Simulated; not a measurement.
System: LuCuS₂, space group P3m1 (No. 156).

Starting cell:
```
CELL_PARAMETERS angstrom
3.79904 0.00000 0.00000
-1.89952 3.29007 0.00000
0.00000 0.00000 5.98915
ATOMIC_POSITIONS crystal
Cu 0.66667 0.33333 0.39246
Lu 0.33333 0.66667 0.00528
S 0.66667 0.33333 0.77082
S 0.00000 0.00000 0.27444
```

How it was computed, with an electronic-structure code: plane-wave density functional theory, PAW datasets, fixed occupations: proper piezoelectric stress tensor with relaxed ions (rows x y z of polarisation, columns xx yy zz yz xz xy, engineering shears) from finite strains and Berry phases. Level: PBEsol, no spin polarisation.

PAW set soft_2; wave cutoff 420 eV; k mesh 10×10×6.

What does the calculation give for the piezoelectric tensor e in Voigt notation?

The largest components, equal in size at 0.274 C/m², are e16, e21 and e22. Eight components exceed 1 % of the largest: e15 = −0.203, e16 = −0.274, e21 = −0.274, e22 = 0.274, e24 = −0.203, e31 = −0.140, e32 = −0.140, e33 = −0.169 C/m².

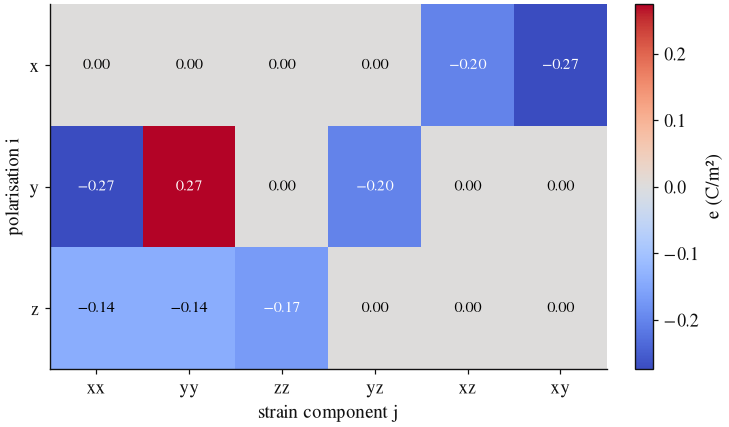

Cost: a run of the PBEsol elastic-constant calculation behind this (4 atoms in its input) took 4.7 min on 4 threads of Intel Xeon 6975P-C (Granite Rapids), with a peak memory of 0.98 GiB. The host was shared with other jobs. The program was a development build.
